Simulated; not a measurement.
**GaAs: a failed or faulty run and its cure**

System: GaAs (slab, 12 atoms in the cell).
Method of run 1: DFT PBE, scalar-relativistic, plane waves, PAW.

The structure derives from an entry of the Crystallography Open Database. Text and figures count atoms from 1; the logs count them from 0 in places.

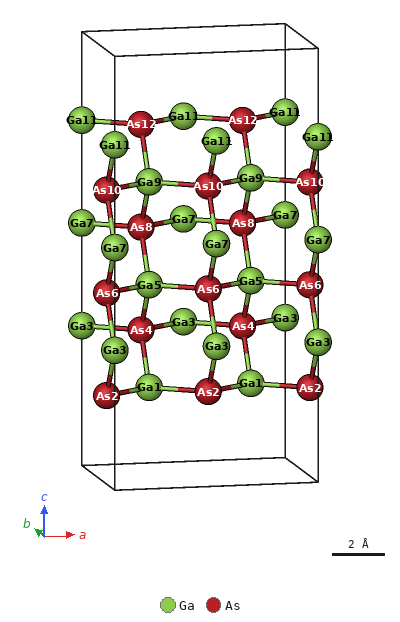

The structure as given in the input (ball-and-stick view of the 2 × 1 repeat of the cell, with the vacuum cut short, seen slightly off an axis; atoms are numbered from 1 in the order of the input). An atom can appear more than once, as a periodic image. Near neighbours in the periodic cell (some may lie outside the picture): Ga has 3 As at 2.49 Å; As has 3 Ga at 2.49 Å; Ga has 4 As at 2.49 Å; As has 4 Ga at 2.49 Å.

## The input, run 1
```yaml
crystal:
  lattice:
    - [4.0626003765, 0.0, 0.0]
    - [0.0, 5.7453845509, 0.0]
    - [0.0, 0.0, 25.1565009412]
  atoms:
    - { symbol: Ga, position: [0.5, 0.5, 0.298133672] }
    - { symbol: As, position: [0.0, 0.25, 0.298133672] }
    - { symbol: Ga, position: [0.0, 0.0, 0.3788802032] }
    - { symbol: As, position: [0.5, 0.75, 0.3788802032] }
    - { symbol: Ga, position: [0.5, 0.5, 0.4596267344] }
    - { symbol: As, position: [0.0, 0.25, 0.4596267344] }
    - { symbol: Ga, position: [0.0, 0.0, 0.5403732656] }
    - { symbol: As, position: [0.5, 0.75, 0.5403732656] }
    - { symbol: Ga, position: [0.5, 0.5, 0.6211197968] }
    - { symbol: As, position: [0.0, 0.25, 0.6211197968] }
    - { symbol: Ga, position: [0.0, 0.0, 0.701866328] }
    - { symbol: As, position: [0.5, 0.75, 0.701866328] }
basis:
  ecutwfc: 420
kpoints:
  mp_grid: { grid: [9, 6, 1] }
hamiltonian:
  xc: pbe
scf:
  occupations: { method: gaussian, width: 0.05 }
  max_iter: 93
output:
  forces: true
  stress: true
  eigenvalues: true
efield:
  axis: 3
  dipole_correction: true
  ramp_width: 0.04
  ramp_position: 0.652
```

Command:
```bash
dft run input.yaml --threads 1 --pin off --max-ram 2560MiB --backend cpu --events-out ev --progress --plain --runs-dir out
```

Hardware: 1 thread of Intel Xeon (Sapphire Rapids), 192 GiB of memory available, shared host.

## Output (run 1)
```
Engine: dft, x86_64-unknown-linux-gnu
Pseudopotentials: kind: paw
Pseudopotential: Ga, paw, valence charge 13, recommended cutoff 420 eV (normal), Ga.paw
Pseudopotential: As, paw, valence charge 15, recommended cutoff 420 eV (normal), As.paw
Functional definition: PBE
  parameter kappa = 0.804
  parameter beta = 0.06672455060314922
  exchange = pbe_x(kappa = kappa, mu = beta*pi^2/3)
  correlation = pbe_c(beta = beta)
Crystal: 12 atoms, lattice volume = 587.183 Å³
Basis set: ecut = 420 eV, 11499 PW (Γ), exchange–correlation on 60×80×360 points (8 copies of the dense FFT grid, shifted against one another)
Bands: 101, of which v1, the nominal top of the filled ones, is band 84 counted from 1 (83 counted from 0)
Symmetry: 2 space group operations
k-points: 20 of 54 (time reversal used)
Non-local potential: Ga, projectors of the file, l = 0: 2, l = 1: 2, l = 2: 3, l = 3: 1
Non-local potential: As, projectors of the file, l = 0: 2, l = 1: 2, l = 2: 3, l = 3: 1
PAW form: soft (Blöchl's): semilocal exchange-correlation on the pseudo side does not see the compensation charge
PAW one-centre angular grid: Ga, 590 points (default); XC on 64 Gauss nodes
PAW one-centre angular grid: As, 590 points (default); XC on 64 Gauss nodes
Initial density: superposition of atomic densities (neutral atoms: chi_scale 0, normalization atom), corrected by the library's trained network
Initial wavefunctions: pseudopotential atomic-orbital guess
Functional: x = pbe(κ = 0.804, μ = 0.2195149727645171), c = pbe(β = 0.06672455060314922)
Error: efield: ion 10 (Ga) at fractional coordinate 0.7019 along the field axis lies inside the sawtooth ramp with 2 of the planes that the density is read on at each end, [0.6409, 0.7031] — the ramp must sit in vacuum (an ion there feels the fictitious reversed slope); set or move the ramp (efield.ramp_position / ramp_width) or move the geometry
```

What should be changed in this input?

The program refused the input: “efield: ion 10 (Ga) at fractional coordinate 0.7019 along the field axis lies inside the sawtooth ramp with 2 of the planes that the density is read on at each end, [0.6409, 0.7031] — the ramp must sit in vacuum (an ion there feels the fictitious reversed slope) …”

A run of the same system that converges differs from this input as follows (lines with − go, lines with + come):
```diff
-  max_iter: 93
-  ramp_position: 0.652
```

## Output, shortened to warnings, some set-up lines, iterations and results (run 2)
```
Basis set: ecut = 420 eV, 11499 PW (Γ), exchange–correlation on 60×80×360 points (8 copies of the dense FFT grid, shifted against one another)
Symmetry: 2 space group operations
k-points: 20 of 54 (time reversal used)
Initial density: superposition of atomic densities (neutral atoms: chi_scale 0, normalization atom), corrected by the library's trained network
[...]
SCF iter   1: F=—  HF=-51836.182184 eV  |F-HF|=—  |Δ(HF+E_count)|=         —  Δρ=2.11e-3  dr2=6.56e-2  ethr=1.77e-3  p=0.000 e·Å  D=1.30e-13 V/Å  ΔV_dip=-0.00 eV  …
SCF iter   2: F=—  HF=-51836.167811 eV  |F-HF|=—  |Δ(HF+E_count)|=   1.44e-2  Δρ=9.99e-4  dr2=1.74e-2  ethr=3.90e-5  p=0.000 e·Å  D=4.62e-6 V/Å  ΔV_dip=-0.00 eV  …
SCF iter   3: F=—  HF=-51836.168110 eV  |F-HF|=—  |Δ(HF+E_count)|=   2.99e-4  Δρ=6.05e-4  dr2=1.43e-2  ethr=1.04e-5  p=-0.000 e·Å  D=-3.01e-5 V/Å  ΔV_dip=0.00 eV  …
SCF iter   4: F=—  HF=-51836.167351 eV  |F-HF|=—  |Δ(HF+E_count)|=   7.59e-4  Δρ=2.85e-4  dr2=1.37e-3  ethr=8.53e-6  p=0.000 e·Å  D=8.35e-5 V/Å  ΔV_dip=-0.00 eV  …
SCF iter   5: F=—  HF=-51836.167527 eV  |F-HF|=—  |Δ(HF+E_count)|=   1.76e-4  Δρ=1.20e-4  dr2=2.83e-4  ethr=8.16e-7  p=-0.001 e·Å  D=-3.95e-4 V/Å  ΔV_dip=0.01 eV  …
SCF iter   6: F=—  HF=-51836.167772 eV  |F-HF|=—  |Δ(HF+E_count)|=   2.44e-4  Δρ=1.27e-4  dr2=2.94e-3  ethr=1.68e-7  p=0.005 e·Å  D=1.53e-3 V/Å  ΔV_dip=-0.04 eV  …
SCF iter   7: F=—  HF=-51836.167574 eV  |F-HF|=—  |Δ(HF+E_count)|=   1.98e-4  Δρ=4.22e-5  dr2=1.40e-5  ethr=1.68e-7  p=-0.000 e·Å  D=-4.86e-5 V/Å  ΔV_dip=0.00 eV  …
SCF iter   8: F=—  HF=-51836.167619 eV  |F-HF|=—  |Δ(HF+E_count)|=   4.52e-5  Δρ=1.28e-5  dr2=8.34e-7  ethr=8.33e-9  p=-0.000 e·Å  D=-7.89e-7 V/Å  ΔV_dip=0.00 eV  …
SCF iter   9: F=—  HF=-51836.167621 eV  |F-HF|=—  |Δ(HF+E_count)|=   1.58e-6  Δρ=4.39e-6  dr2=1.01e-7  ethr=4.96e-10  p=-0.000 e·Å  D=-3.78e-7 V/Å  ΔV_dip=0.00 eV  …
SCF iter  10: F=-51836.167621 eV  HF=-51836.167621 eV  |F-HF|=4.30e-9  |Δ(HF+E_count)|=   1.60e-7  Δρ=1.53e-6  dr2=1.50e-8  ethr=5.95e-11  p=0.000 e·Å  D=5.85e-7 V/Å  …
SCF 1 converged in 10 iterations: F = -51836.167621 eV  dr2 = 1.50e-8
SCF converged after 10 iterations
Free energy (F): -51836.167621 eV
Harris-Foulkes:  -51836.167621 eV  (|F-HF|=4.30e-9)
Internal energy: -51836.167621 eV  (E = F + TS)
E sigma→0 (E₀):  -51836.167621 eV
Fermi energy:    1.369232 eV
Dipole field:    D = -0.000008 V/Å  (p = -0.000026 e·Å, saw-weighted, corrected)
Work function:   Φ+ = 4.5561 eV   Φ− = 4.5559 eV
Levels:          The Fermi level and band energies are counted from a zero that moves with the ramp; work functions are not
--- Per-component energies (eV) ---
  E_band       = -3014.955146
  E_kinetic    = 1303.711367
  E_local      = -148323.143062  (includes V_loc(G=0)·N_el)
  E_nonlocal   = -1478.341315
  E_hartree    = 73684.132300
  E_xc         = -884.420492
  E_vxc        = -815.593932  (∫ρ·V_xc dr)
  E_paw        = -22940.887904  (= ΣΔE_a)
  E_vpaw       = -1069.847599  (= ΣTr[D̂ρ^β])
  E_aug_tail   = -0.000683  (compensation charges beyond the density's cutoff)
  E_efield     = 0.000000  (sawtooth field / dipole correction)
  E_vefield    = 0.000000  (∫n·V_field dr)
  E_ewald      = 46802.782169
  E_smearing   = -0.000000  (= −TS)
  E_closure    = 0.000000  (closes the sum)
  Σ components = -51836.167621   (vs F -51836.167621, Δ=0.00e0)
--- Forces (eV/Å), atoms counted from 1 ---
  atom   1  Ga     0.00000000    -0.95249665     1.23578567
  atom   2  As     0.00000000     0.17040054    -1.22855151
  atom   3  Ga     0.00000000     0.26320078     0.18696239
  atom   4  As     0.00000000     0.59159875    -0.48522949
  atom   5  Ga     0.00000000    -0.17698733     0.14899225
  atom   6  As     0.00000000     0.10428071     0.13472710
  atom   7  Ga     0.00000000    -0.17699222    -0.14899169
  atom   8  As     0.00000000     0.10428213    -0.13473057
  atom   9  Ga     0.00000000     0.26319472    -0.18696286
  atom  10  As     0.00000000     0.59160033     0.48523795
  atom  11  Ga     0.00000000    -0.95249055    -1.23578588
  atom  12  As     0.00000000     0.17040409     1.22855593
  max |Σ_I F_I| component: 9.31e-6 eV/Å
--- Stress (GPa, compression-positive) ---
       -0.540149       0.000000       0.000000
        0.000000      -0.450372      -0.000000
        0.000000      -0.000000       0.318762
  P = ⅓ Tr σ = -0.2239 GPa (-2.239 kbar)
```

## The two runs side by side

| quantity | run 1 | run 2 |
| --- | --- | --- |
| outcome | refused | converged |
| free energy per atom (eV) | – | −4319.6806 |
| gap on the mesh (eV) | – | 0.41 |
| work function (eV) | – | 4.56 |
| largest force (eV/Å) | – | 1.560 |
| SCF iterations | – | 10 |
| irreducible k-points | – | 20 |
| plane waves at Γ | – | 11499 |
